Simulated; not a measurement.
**Two runs on TiAl$_{3}$**

System: TiAl$_{3}$ (I4/mmm, 4 atoms in the cell).
Method of run A: Kohn-Sham DFT of a periodic cell, PBE, built-in PAW, no spin polarisation.

The structure derives from a Materials Project entry. Text and figures count atoms from 1; the logs count them from 0 in places.

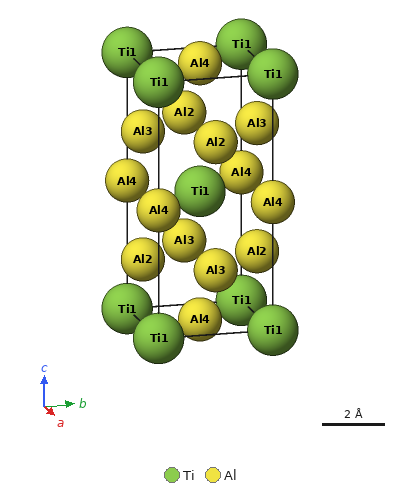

Figure 1. The input geometry (spheres-only view of the cell 2 times as large as that of the calculation, set on its symmetry axes, seen slightly off an axis; atoms are numbered from 1 in the order of the input). An atom can appear more than once, as a periodic image.

### Input, run A
```yaml
crystal:
  lattice:
    - [-1.9111067713, 1.9111067713, 4.2806687947]
    - [1.9111067713, -1.9111067713, 4.2806687947]
    - [1.9111067713, 1.9111067713, -4.2806687947]
  atoms:
    - { symbol: Ti, position: [0.0, 0.0, 0.0] }
    - { symbol: Al, position: [0.25, 0.75, 0.5] }
    - { symbol: Al, position: [0.75, 0.25, 0.5] }
    - { symbol: Al, position: [0.5, 0.5, 0.0] }
hamiltonian:
  xc: pbe
  pseudopotentials: { kind: paw }
kpoints:
  mp_grid: { grid: [10, 10, 10] }
scf:
  occupations: { method: fermi_dirac, width: 0.05 }
output:
  forces: true
  stress: true
  eigenvalues: true
```

Launched with:
```bash
dft run input.yaml --threads 2 --pin off --max-ram 5632MiB --backend cpu --events-out ev --progress --plain --runs-dir out
```

Hardware: 2 threads of AMD EPYC (Zen 5), 16 GiB of memory available, shared host.

### Output, shortened to warnings, some set-up lines, iterations and results (run A)
```
Basis set: ecut = 420 eV, 1203 PW (Γ), exchange–correlation on 72×72×72 points (8 copies of the dense FFT grid, shifted against one another)
Symmetry: 16 space group operations
k-points: 102 of 1000
Initial density: superposition of atomic densities (neutral atoms: chi_scale 0, normalization atom), corrected by the library's trained network
[...]
SCF iter   1: F=—  HF=-4113.763184 eV  |F-HF|=—  |Δ(HF+E_count)|=         —  Δρ=3.22e-3  dr2=9.85e-3  ethr=1.77e-3  ⟨swp⟩=5.7  Hψ=8967  notcnv=0
SCF iter   2: F=—  HF=-4113.761877 eV  |F-HF|=—  |Δ(HF+E_count)|=   1.31e-3  Δρ=1.55e-3  dr2=2.22e-3  ethr=4.69e-5  ⟨swp⟩=1.6  Hψ=2458  notcnv=0
SCF iter   3: F=—  HF=-4113.761592 eV  |F-HF|=—  |Δ(HF+E_count)|=   2.85e-4  Δρ=3.00e-4  dr2=6.14e-5  ethr=1.06e-5  ⟨swp⟩=2.0  Hψ=1790  notcnv=0
SCF iter   4: F=—  HF=-4113.761593 eV  |F-HF|=—  |Δ(HF+E_count)|=   6.42e-7  Δρ=4.07e-5  dr2=1.26e-6  ethr=2.92e-7  ⟨swp⟩=2.4  Hψ=2174  notcnv=0
SCF iter   5: F=-4113.761592 eV  HF=-4113.761592 eV  |F-HF|=2.74e-9  |Δ(HF+E_count)|=   2.22e-7  Δρ=8.17e-6  dr2=3.06e-8  ethr=6.00e-9  ⟨swp⟩=2.3  Hψ=2202  notcnv=0
SCF iter   6: F=-4113.761592 eV  HF=-4113.761592 eV  |F-HF|=6.56e-10  |Δ(HF+E_count)|=   1.45e-9  Δρ=1.43e-6  dr2=1.48e-9  ethr=1.46e-10  ⟨swp⟩=2.0  Hψ=4633  notcnv=0
SCF 1 converged in 6 iterations: F = -4113.761592 eV  dr2 = 1.48e-9
SCF converged after 6 iterations
Free energy (F): -4113.761592 eV
Harris-Foulkes:  -4113.761592 eV  (|F-HF|=6.56e-10)
Internal energy: -4113.748143 eV  (E = F + TS)
E sigma→0 (E₀):  -4113.754868 eV
Entropy (-TS):   -0.013449 eV (-3.362 meV/atom)
Fermi energy:    9.702857 eV
--- Per-component energies (eV) ---
  E_band       = -149.978160
  E_kinetic    = 344.415761
  E_local      = -1187.430850  (includes V_loc(G=0)·N_el)
  E_nonlocal   = 40.365457
  E_hartree    = 523.496742
  E_xc         = -218.403200
  E_vxc        = -211.107838  (∫ρ·V_xc dr)
  E_paw        = -2450.801411  (= ΣΔE_a)
  E_vpaw       = -183.213145  (= ΣTr[D̂ρ^β])
  E_aug_tail   = 0.000113  (compensation charges beyond the density's cutoff)
  E_ewald      = -1165.390755
  E_smearing   = -0.013449  (= −TS)
  E_closure    = 0.000000  (closes the sum)
  Σ components = -4113.761592   (vs F -4113.761592, Δ=0.00e0)
--- Forces (eV/Å), atoms counted from 1 ---
  atom   1  Ti     0.00000000     0.00000000     0.00000000
  atom   2  Al    -0.00000000    -0.00000000     0.00000000
  atom   3  Al     0.00000000     0.00000000     0.00000000
  atom   4  Al     0.00000000     0.00000000     0.00000000
  max |Σ_I F_I| component: 6.94e-18 eV/Å
--- Stress (GPa, compression-positive) ---
        2.144919       0.000000       0.000000
        0.000000       2.144919       0.000000
       -0.000000      -0.000000       2.006811
  P = ⅓ Tr σ = 2.0989 GPa (20.989 kbar)
```

The input of run B differs as follows (lines with − go, lines with + come):
```diff
-  pseudopotentials: { kind: paw }
+  pseudopotentials: { kind: nc, accuracy: stringent }
```

What does this change do to the results?

The total energies belong to different models, so their difference says nothing on which is more stable or more accurate. The pressure goes from 2.10 to 1.89 GPa. The SCF takes 7 iterations against 6. The plane waves at Γ go from 1203 to 5519. The two runs start from different initial densities, which also moves the count.

### Output, shortened to warnings, some set-up lines, iterations and results (run B)
```
Warning: The stringent table, which hamiltonian.pseudopotentials names, holds the potential of the library's standard table for Ti, Al (one content_sha256, or a second file that the publisher made of the same generator input, which states another). The run takes no other species from the library, so that hamiltonian.pseudopotentials.accuracy: standard would change no potential of it. The deck …
Basis set: ecut = 1142.878222 eV, 5519 PW (Γ), exchange–correlation on 120×120×120 points (8 copies of the dense FFT grid, shifted against one another)
Symmetry: 16 space group operations
k-points: 102 of 1000
Initial density: superposition of atomic densities (chi_scale 0.1, normalization cell, long waves kept (reshape's long-wave potential 0.00 eV rms))
[...]
SCF iter   1: F=—  HF=-1806.126968 eV  |F-HF|=—  |Δ(HF+E_count)|=         —  Δρ=2.94e-2  dr2=5.90e-1  ethr=3.10e-3  ⟨swp⟩=5.9  Hψ=8569  notcnv=0
SCF iter   2: F=—  HF=-1806.017179 eV  |F-HF|=—  |Δ(HF+E_count)|=   1.10e-1  Δρ=1.82e-2  dr2=2.53e-1  ethr=2.81e-3  ⟨swp⟩=1.0  Hψ=2349  notcnv=0
SCF iter   3: F=—  HF=-1805.936319 eV  |F-HF|=—  |Δ(HF+E_count)|=   8.09e-2  Δρ=4.45e-3  dr2=1.77e-2  ethr=1.21e-3  ⟨swp⟩=2.3  Hψ=2543  notcnv=0
SCF iter   4: F=—  HF=-1805.934319 eV  |F-HF|=—  |Δ(HF+E_count)|=   2.00e-3  Δρ=1.98e-3  dr2=1.06e-3  ethr=8.43e-5  ⟨swp⟩=2.5  Hψ=2527  notcnv=0
SCF iter   5: F=—  HF=-1805.934074 eV  |F-HF|=—  |Δ(HF+E_count)|=   2.46e-4  Δρ=3.39e-4  dr2=9.35e-5  ethr=5.05e-6  ⟨swp⟩=2.0  Hψ=2602  notcnv=0
SCF iter   6: F=—  HF=-1805.933979 eV  |F-HF|=—  |Δ(HF+E_count)|=   9.45e-5  Δρ=6.78e-5  dr2=3.03e-6  ethr=4.45e-7  ⟨swp⟩=2.0  Hψ=1733  notcnv=0
SCF iter   7: F=-1805.933979 eV  HF=-1805.933979 eV  |F-HF|=1.19e-8  |Δ(HF+E_count)|=   4.61e-7  Δρ=7.38e-6  dr2=2.56e-8  ethr=4.76e-10  ⟨swp⟩=4.3  Hψ=7189  notcnv=0
SCF 1 converged in 7 iterations: F = -1805.933979 eV  dr2 = 2.56e-8
SCF converged after 7 iterations
Free energy (F): -1805.933979 eV
Harris-Foulkes:  -1805.933979 eV  (|F-HF|=1.19e-8)
Internal energy: -1805.920596 eV  (E = F + TS)
E sigma→0 (E₀):  -1805.927288 eV
Entropy (-TS):   -0.013382 eV (-3.346 meV/atom)
Fermi energy:    9.693894 eV
--- Per-component energies (eV) ---
  E_band       = -150.416211
  E_kinetic    = 714.996508
  E_local      = -1591.488333  (includes V_loc(G=0)·N_el)
  E_nonlocal   = 45.702736
  E_hartree    = 518.573263
  E_xc         = -328.314016
  E_vxc        = -356.774248  (∫ρ·V_xc dr)
  E_ewald      = -1165.390755
  E_smearing   = -0.013382  (= −TS)
  E_closure    = -0.000000  (closes the sum)
  Σ components = -1805.933979   (vs F -1805.933979, Δ=0.00e0)
--- Forces (eV/Å), atoms counted from 1 ---
  atom   1  Ti     0.00000000     0.00000000     0.00000000
  atom   2  Al    -0.00000000    -0.00000000     0.00000000
  atom   3  Al     0.00000000    -0.00000000     0.00000000
  atom   4  Al     0.00000000     0.00000000     0.00000000
  max |Σ_I F_I| component: 4.51e-17 eV/Å
--- Stress (GPa, compression-positive) ---
        1.945126       0.000000       0.000000
        0.000000       1.945126       0.000000
        0.000000       0.000000       1.788825
  P = ⅓ Tr σ = 1.8930 GPa (18.930 kbar)
```

### The two runs side by side

| quantity | run A | run B |
| --- | --- | --- |
| outcome | converged | converged |
| free energy per atom (eV) | −1028.4404 | −451.4835 |
| energy per atom, smearing taken to zero (eV) | −1028.4387 | −451.4818 |
| gap on the mesh (eV) | 0.00 | 0.00 |
| pressure (GPa) | 2.10 | 1.89 |
| largest force (eV/Å) | 0.000 | 0.000 |
| SCF iterations | 6 | 7 |
| irreducible k-points | 102 | 102 |
| plane waves at Γ | 1203 | 5519 |
| wall time (shared host) | 1.6 s | 5.9 s |
